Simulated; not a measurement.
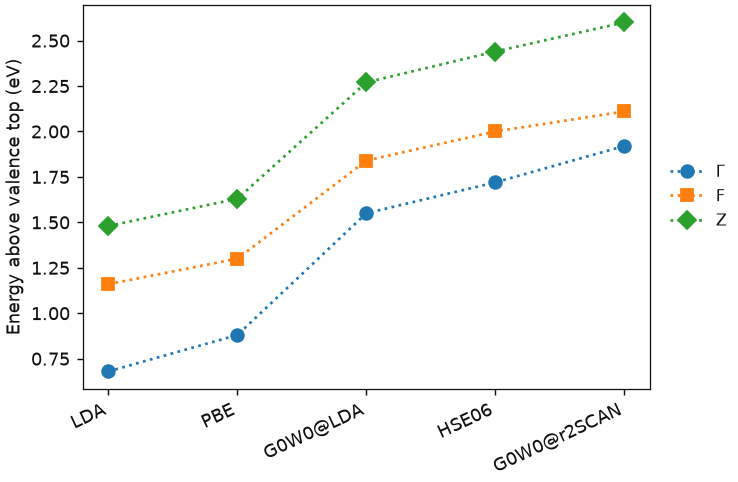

Lowest conduction level at each named k point, counted from the valence-band top at Γ, by several methods on one cell of AlGaAs₂, space group R3m (No. 160), 4 atoms in the primitive cell, relaxed with r2SCAN; a = 4.013 Å, c = 19.639 Å (hexagonal axes). All runs are without spin-orbit coupling and carry no moments. The names follow the standardised cell of this lattice; in reduced coordinates of the cell that was run, F is (−0.5, 0, −0.5) and Z is (−0.5, −0.5, −0.5).

Q: How do the methods rank at Γ?

A: From low to high: LDA 0.68, PBE 0.88, G0W0@LDA 1.55, HSE06 1.72, G0W0@r2SCAN 1.92 eV.

Q: Do the methods agree on which of these conduction levels is lowest?

A: Yes: all put it at Γ.

| method | program | Γ (eV) | F (eV) | Z (eV) |
| --- | --- | --- | --- | --- |
| LDA | unnamed code | 0.68 | 1.16 | 1.48 |
| PBE | unnamed code | 0.88 | 1.30 | 1.63 |
| G0W0@LDA | unnamed code | 1.55 | 1.84 | 2.27 |
| HSE06 | unnamed code | 1.72 | 2.00 | 2.44 |
| G0W0@r2SCAN | unnamed code | 1.92 | 2.11 | 2.60 |

Settings. LDA: built-in PAW set, 8×8×8 k mesh, 420 eV cutoff, fixed occupations. PBE: built-in PAW set, 8×8×8 k mesh, 420 eV cutoff, Fermi-Dirac smearing of 0.02 eV. G0W0@LDA: LDA, built-in PAW set, 4×4×4 k mesh, 420 eV cutoff, fixed occupations, G0W0 with empty bands 343, screening cutoff 140 eV and frequency treatment contour deformation. HSE06: built-in PAW set, 6×6×6 k mesh, 420 eV cutoff, fixed occupations. G0W0@r2SCAN: r2SCAN, built-in PAW set, 4×4×4 k mesh, 500 eV cutoff, fixed occupations, G0W0 with empty bands 343, screening cutoff 140 eV and frequency treatment contour deformation.

These are five of the 8 methods that were run on this cell. Spin-orbit coupling is left out, which matters for As. The cell comes from a database of computed structures, and whether it is the stable form of this composition wasn't checked. LDA, G0W0@LDA, HSE06 and G0W0@r2SCAN: the PAW data sets were made with another functional. LDA, GGA and most meta-GGA functionals understate gaps. G0W0@LDA and G0W0@r2SCAN: the k mesh is coarse, so the values aren't converged. G0W0@LDA and G0W0@r2SCAN: the filled d shell of Ga makes such GW gaps lie low. G0W0@LDA: the GW screening of so narrow a gap isn't settled on this k mesh. HSE06: the k mesh is thin for exact exchange. The GW values are at finite bands, cutoffs and mesh, short of the basis limit.

Run times: 5 timed runs behind this (inputs of 4 atoms) took 4.7 s to 11 min of wall time each (median 2.9 min), on 2 to 4 threads of Arm Neoverse V1 or Arm Neoverse V2. For example: PBE single point, 4.7 s on 4 threads; LDA single point, 9.2 s on 2 threads; HSE06 single point, 2.9 min on 4 threads. Launch command of the longest: `dft run input.yaml --threads 2 --pin off --max-ram 3686MiB --backend cpu --events-out ev --progress --plain --runs-dir out`. The times give a sense of scale, and aren't a controlled comparison. The hosts were shared, so the times are rough. The program was a development build.
